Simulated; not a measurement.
**Single-point calculation of NaVS2 (part 2 of 2)**

The same run, continued: NaVS2 (4 atoms in the cell); DFT, LDA+U, all-electron LAPW, scalar-relativistic, Ueff = 6 eV on V d, spin-polarised; 11×11×11 k-mesh, Fermi–Dirac smearing of 0.03 eV, collinear spins. The structure derives from a Materials Project entry. It belongs to a series of runs on one base structure; here: U = 6 eV on V d, LAPW.

Geometry of the input (Å; fractional positions):
```
1.7993  1.0388  6.4611
-1.7993  1.0388  6.4611
0.0000  -2.0777  6.4611
Na 0.5000  0.5000  0.5000
V  0.0000  0.0000  0.0000
S  0.2644  0.2644  0.2644
S  0.7356  0.7356  0.7356
```

### The program's output, continued
```
SCF iter   1: F=—  HF=-51841.227972 eV  |F-HF|=—  |Δ(HF+E_count)|=         —  Δρ=9.89e-7 (↑8.76e-7 ↓9.89e-7)  dr2=1.23e-8  dr2_m=3.10e-11  M=2.000 μB ∫|m|=2.520 μB  ethr=2.41e-11  ⟨swp⟩=4.8  Hψ=167214  notcnv=0  reapply=5
the basis was enlarged: its passes take 914.5 KiB over the memory plan, 2 of 2 planned eigensolver slots
preconditioner: auto → Resta (q_TF=auto, 2.565 Å⁻¹)  ε∞=4.9  [insulator: Δε(μ)=1.732 eV  Ē_g=9.369 eV  σ=0.030 eV  W_gap=1.00  n_scr=22 (ndim 8)  ℏωp=18.5 eV  f_vac=0.054  D(μ)=0.00/eV (n_scr^D=0)  ε∞_Penn≈4.9]
spin=Collinear: Resta preconditioning applied to the charge; magnetization (m = ρ↑ − ρ↓) channel mixes plain (no charge-response kernel on spin).
SCF iter   2: F=-51841.227972 eV  HF=-51841.227972 eV  |F-HF|=1.06e-7  |Δ(HF+E_count)|=   1.77e-8  Δρ=2.83e-6 (↑2.83e-6 ↓1.96e-6)  dr2=9.38e-8  dr2_m=2.53e-10  M=2.000 μB ∫|m|=2.520 μB  ethr=2.41e-11  ⟨swp⟩=5.7  Hψ=140554  notcnv=0  reapply=720
SCF 2 converged in 2 iterations: F = -51841.227972 eV  dr2 = 9.38e-8
SCF converged after 20 iterations
Magnetization: 2.0000 μB (26.0000 up, 24.0000 down)
Absolute magnetization: 2.5203 μB (∫|ρ↑−ρ↓|)
Spin contamination: 0.0813 ħ² per cell (⟨S²⟩ above its minimum at these occupations)
Per-site moments (μB) at R_I (Å): [(-0.008996622645350172, 1.3550865414224378), (2.125170872078593, 1.3550865414224378), (-0.0953783311831673, 1.115343866273085), (-0.0953783311831673, 1.115343866273085)]
Free energy (F): -51841.227972 eV
Harris-Foulkes:  -51841.227972 eV  (|F-HF|=9.36e-9)
Internal energy: -51841.227972 eV  (E = F + TS)
E sigma→0 (E₀):  -51841.227972 eV
Fermi energy:    8.266624 eV
--- Per-component energies (eV) ---
  E_band       = -2905.060453
  E_kinetic    = 52177.188379
  E_xc         = -2884.738927
  E_hubbard    = 3.123601  (on-site DFT+U / exact-exchange correction)
  E_vhub       = -4.027523  (the Hubbard potential's part of the band-sum identity)
  E_electrostatic = -101136.801025  (all electrons and nuclei)
  E_smearing   = -0.000000  (= −TS)
  E_closure    = 0.000000  (closes the sum)
  E_atoms      = -51820.765504  (free atoms, spherical and without spin; not in F)
  Σ components = -51841.227972   (vs F -51841.227972, Δ=0.00e0)
  Basis errors (estimates in eV, not in F): energy 3.3e-4 per atom: plane waves 2.9e-4 (1.7e-4 summed), levels above the bands 2.4e-91, relativity 2.3e-9, radial functions 3.5e-5, core shells 3.1e-8; eigenvalues (radial functions only) 3.6e-6; not estimated: angular momenta, meshes, grids; target (lapw.basis_error) 1.0e-3; muffin-tin radii Na 1.355 Å, S 1.115 Å, V 1.355 Å
--- Forces (eV/Å), atoms counted from 1 ---
  atom   1  Na    -0.00000000     0.00000000     0.00000000
  atom   2  V     -0.00000000    -0.00000000    -0.00000000
  atom   3  S     -0.00000000     0.00000000    -0.05664287
  atom   4  S      0.00000000    -0.00000000     0.05664287
  max |Σ_I F_I| component: 6.94e-18 eV/Å
--- Stress (GPa, compression-positive) ---
       -0.015601       0.000000      -0.000000
        0.000000      -0.015601      -0.000000
       -0.000000      -0.000000      -1.180933
  P = ⅓ Tr σ = -0.4040 GPa (-4.040 kbar)
--- Band table (eV; the first three rows and the last of 292) ---
  k-point 0 ↑: bands = ["-195.7983", "-195.7982", "-141.4827", "-141.4827", "-141.4826", "-141.4826", "-141.4798", "-141.4797", "-57.3908", "-42.9113", "-31.7955", "-31.3681", "-31.3681", "-15.4288", "-15.4074", "-15.4074", "-5.5619", "-4.1256", "2.8833", "3.5198", "3.5198", "5.0450", "5.0450", "6.9282", "7.4011", "7.4011", "9.4701", "10.3711", "10.3711", "11.6094", "12.6559", "15.6865"]
  k-point 1 ↑: bands = ["-195.7982", "-195.7982", "-141.4827", "-141.4827", "-141.4826", "-141.4826", "-141.4798", "-141.4797", "-57.3906", "-42.9111", "-31.7950", "-31.3710", "-31.3688", "-15.4279", "-15.4114", "-15.4083", "-5.4788", "-4.1034", "2.9823", "3.3908", "3.5634", "4.9164", "4.9972", "6.9764", "7.0224", "7.3700", "9.5224", "10.0126", "10.2978", "11.9751", "13.1727", "15.4419"]
  k-point 2 ↑: bands = ["-195.7983", "-195.7980", "-141.4827", "-141.4827", "-141.4826", "-141.4826", "-141.4798", "-141.4797", "-57.3902", "-42.9106", "-31.7938", "-31.3787", "-31.3707", "-15.4253", "-15.4220", "-15.4107", "-5.2420", "-4.0435", "2.9609", "3.3550", "3.6675", "4.6115", "4.9150", "6.1860", "7.0146", "7.2341", "9.5527", "9.6420", "10.1613", "12.6964", "13.7476", "15.3629"]
  k-point 145 ↓: bands = ["-195.8278", "-195.8277", "-141.5192", "-141.5192", "-141.5190", "-141.5190", "-141.5164", "-141.5163", "-55.3886", "-42.9144", "-30.2242", "-29.2194", "-29.2168", "-15.4330", "-15.4152", "-15.4121", "-5.3460", "-4.3604", "4.0205", "4.8974", "5.6863", "5.9719", "6.8181", "7.1374", "10.8056", "11.0384", "11.1100", "11.9007", "12.2530", "13.3578", "13.9020", "14.4549"]
Occupation matrices written to [file]
--- Löwdin populations: 4 sites ---
  site symbol       q [e]    m [muB]
     0     Na     10.3589    -0.0006
     1      V     21.9581     2.2944
     2      S     16.7593    -0.1566
     3      S     16.7593    -0.1566
  spilling = 0.002490 (of n_electrons = 66.000000)
--- Occupation matrices: 1 shell (run DFT+U table (ortho-atomic); ε = 1.14e-3) ---
  V1 d_3D: site group D3d (-3m)
  V1 d_3D up     Tr n = 2.8446  λ = 0.071 0.397 0.397 0.990 0.990  [z2 1.00 (T2g 1.00) A1g(1.00) | 2× xz 0.28 (Eg 0.99) Eg(1.00) | 2× x2-y2 0.28 (T2g 0.99) Eg(1.00)]
  V1 d_3D dn     Tr n = 0.5803  λ = 0.045 0.045 0.050 0.220 0.220  [2× x2-y2 0.34 (T2g 1.00) Eg(1.00) | z2 1.00 (T2g 1.00) A1g(1.00) | 2× xz 0.34 (Eg 1.00) Eg(1.00)]
  Tr n, λ and their labels are of the run-group-symmetrised matrices; stabiliser: 12 of 24 elements of G0×{1,Θ} (closed), max defect 2.4e-15 at τ = 2.4e-4
```

### File occupations.tsv
```
# site	symbol	l	channel	k	occupation	cluster	real_ylm_label	real_ylm_weight	cubic_label	cubic_weight	pseudocubic_irrep	site_irrep	w_site_irrep	cell_site_irrep	w_cell_site_irrep
# projection_atom_Na: 1s2 2s2 2p6 3s1
# projection_atom_V: 1s2 2s2 2p6 3s2 3p6 3d3 4s2
# projection_atom_S: 1s2 2s2 2p6 3s2 3p4
# site_irrep/w_site_irrep = the cluster's dominant irrep under the shell's site group (Mulliken, in the setting of the per-shell frame z, x; double-valued rows on a spinor block under rep=spin_orbital) and its weight, the cluster's purity; - without a site group
# cell_site_irrep/w_cell_site_irrep = the same under the site's group on the run's cell, the crystal's operations that keep its lattice, with its own per-shell comment where it differs; - as there, and where that group is no smaller or either group is refused
# per-shell comment: orbit = the lowest-index site symmetry-equivalent to the shell's (equal orbit: frames transported one onto the other, site_irrep comparable row by row); site group = Schoenflies (Hermann-Mauguin) with its order |G| and the Cartesian reference frame z, x its Mulliken setting refers to; rep = the representation it acts by
# run-wide comments: labels = the matrices that occupation, Tr n and the labels are of; stabiliser = how many of the operations of the cell's group, counted once without and once with time reversal, leave the matrices, ahead of any post-hoc average, as they are within tolerance, on spinors without spin-orbit coupling up to a turn of all spins (closed: these form a group); max_defect = the most by which one of these changes a shell's matrix (Frobenius norm, both spins together: an unpolarised matrix counts once for each spin)
# basis = run DFT+U table (ortho-atomic)
# labels = run-group-symmetrised matrices
# epsilon = 1.141308e-3 provisional = false under_converged = false
# stabiliser = 12/24 closed max_defect = 2.379030e-15 tolerance = 2.421080e-4
# site 1 V l=2_3D: orbit=1, site group D3d (-3m), |G|=12, z=[0.000000, 0.000000, 1.000000], x=[1.000000, 0.000000, 0.000000], rep=spin
1	V	2_3D	up	0	0.070570	0	z2	1.0000	z2	1.0000	T2g	A1g	1.0000	-	-
1	V	2_3D	up	1	0.397167	1	xz	0.2825	xz	0.2825	Eg	Eg	1.0000	-	-
1	V	2_3D	up	2	0.397167	1	xz	0.2825	xz	0.2825	Eg	Eg	1.0000	-	-
1	V	2_3D	up	3	0.989843	2	x2-y2	0.2825	x2-y2	0.2825	T2g	Eg	1.0000	-	-
1	V	2_3D	up	4	0.989843	2	x2-y2	0.2825	x2-y2	0.2825	T2g	Eg	1.0000	-	-
# Tr n = 2.844589
1	V	2_3D	dn	0	0.044639	0	x2-y2	0.3355	x2-y2	0.3355	T2g	Eg	1.0000	-	-
1	V	2_3D	dn	1	0.044639	0	x2-y2	0.3355	x2-y2	0.3355	T2g	Eg	1.0000	-	-
1	V	2_3D	dn	2	0.050245	1	z2	1.0000	z2	1.0000	T2g	A1g	1.0000	-	-
1	V	2_3D	dn	3	0.220392	2	xz	0.3355	xz	0.3355	Eg	Eg	1.0000	-	-
1	V	2_3D	dn	4	0.220392	2	xz	0.3355	xz	0.3355	Eg	Eg	1.0000	-	-
# Tr n = 0.580307
```

### File populations.tsv
```
# site	symbol	l	j	q_up	q_dn
# orbitals = lowdin
# n_electrons = 66.000000
# spilling = 0.002490
# projection_atom_Na: 1s2 2s2 2p6 3s1
# projection_atom_V: 1s2 2s2 2p6 3s2 3p6 3d3 4s2
# projection_atom_S: 1s2 2s2 2p6 3s2 3p4
0	Na	0_1S	-	0.999947	0.999948
0	Na	0_2S	-	0.995682	0.995739
0	Na	0_3S	-	0.184855	0.185115
0	Na	1_2P	-	2.998689	2.998965
1	V	0_1S	-	0.999992	0.999993
1	V	0_2S	-	0.999617	0.999641
1	V	0_3S	-	0.990090	0.990606
1	V	0_4S	-	0.293029	0.262453
1	V	1_2P	-	2.999985	2.999993
1	V	1_3P	-	2.998992	2.998855
1	V	2_3D	-	2.844589	0.580307
2	S	0_1S	-	0.999962	0.999960
2	S	0_2S	-	0.997838	0.997745
2	S	0_3S	-	0.890884	0.894603
2	S	1_2P	-	2.999760	2.999734
2	S	1_3P	-	2.412926	2.565884
3	S	0_1S	-	0.999962	0.999960
3	S	0_2S	-	0.997838	0.997745
3	S	0_3S	-	0.890884	0.894603
3	S	1_2P	-	2.999760	2.999734
3	S	1_3P	-	2.412926	2.565884
```

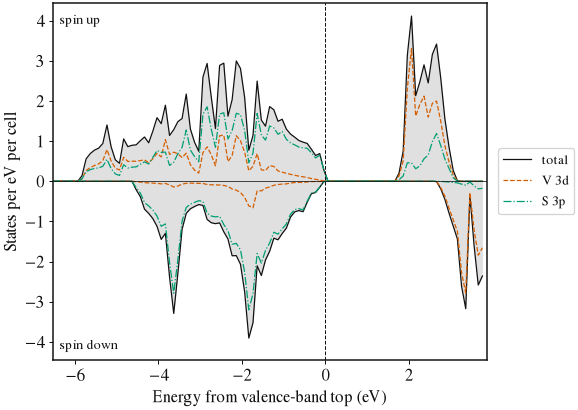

Fig. 1: Density of states (projected on atomic shells), with energies from the valence-band top. There is a gap of 1.73 eV on the k-point mesh.

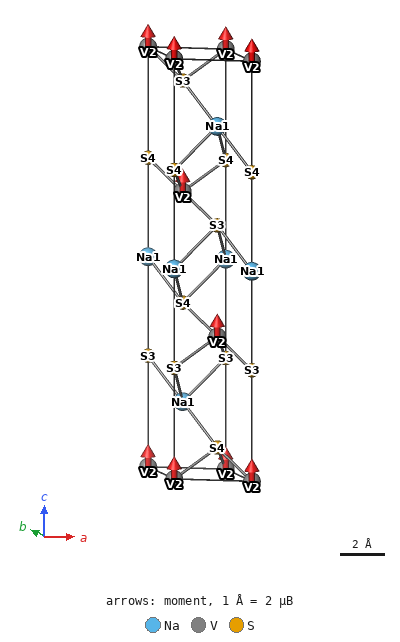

Fig. 2: Magnetic moments of the sites as red arrows (ball-and-stick view of the cell 3 times as large as that of the calculation, set on its symmetry axes, seen slightly off an axis; atoms are numbered from 1 in the order of the input); small moments hardly show. The run is collinear, so the axis drawn is arbitrary. Site moments: V2 (2.13 μB); S3, S4 (−0.10 μB). They are counted near the atoms and needn't add up to the moment of the cell.

### Key numbers

| quantity | value |
| --- | --- |
| outcome | converged |
| space group (tolerance 0.01 Å) | R-3m (166) |
| electrons in bands | 50 |
| free energy | −51841.2280 eV |
| Fermi energy | 8.267 eV |
| gap on the k-point mesh | 1.73 eV |
| net moment of the cell | 2.00 μB |
| integrated absolute moment | 2.52 μB |
| pressure | −0.40 GPa |
| largest force (length of the vector) | 0.057 eV/Å |
| wall time | 4 min (CPU time 7.9 min) |
| peak memory | 2.8 GiB |

### Notes

Notes on the run: the search outside the symmetry group is no proof of a minimum.

Hardware: 2 threads of Arm Neoverse V1. The host was shared with other jobs. The program was a development build.
